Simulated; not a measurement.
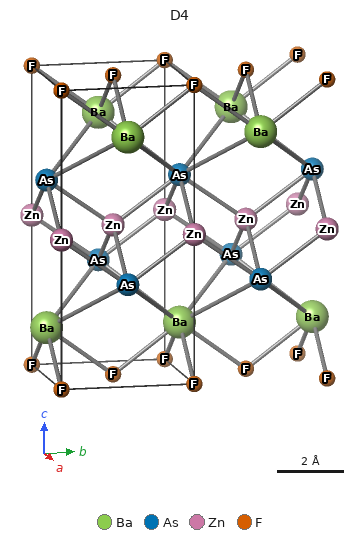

Solid BaZnAsF (set up in P4/nmm), relaxed (cell and atoms) with several dispersion corrections. The picture shows the result with D4. The picture is a ball-and-stick view of the cell of the calculation, repeated 1 × 2 × 1 with one cell outlined, seen slightly off an axis.

Computed with an electronic-structure code: PBEsol, built-in PAW. (plane-wave cutoff 420 eV; k-point mesh 6 × 6 × 3; occupations fermi-dirac; smearing width 0.05 eV; no spin polarisation; cell and atoms relaxed; force threshold 0.01 eV/Å)

| dispersion correction | volume (Å³/atom) | a (Å) | c (Å) |
| --- | --- | --- | --- |
| D4 | 20.277 | 4.171 | 9.327 |
| none | ? | ? | ? |
| D3(BJ) | 19.846 | 4.147 | 9.234 |
| D3(BJ)-ATM | 19.939 | 4.152 | 9.254 |

**Estimate the missing row from the others, and compare with the calculation.**

With none the volume is the largest of the series, above D4 (20.277). The calculation gives 20.672 Å³/atom (a = 4.195 Å, c = 9.399 Å). In order of volume: D3(BJ) < D3(BJ)-ATM < D4 < none; the spread is 4.2 %.

Whether another phase lies lower wasn't checked.

Time and hardware: 4 timed runs behind this (inputs of 8 atoms) needed 42 to 46 s of wall time each, on 4 threads of Arm Neoverse V1. Of these: PBEsol+D3(BJ) cell relaxation, 42 s; PBEsol+D4 cell relaxation, 44 s; PBEsol cell relaxation, 46 s. The times give a sense of scale, and aren't a controlled comparison. The hosts were shared, and the program was a development build.
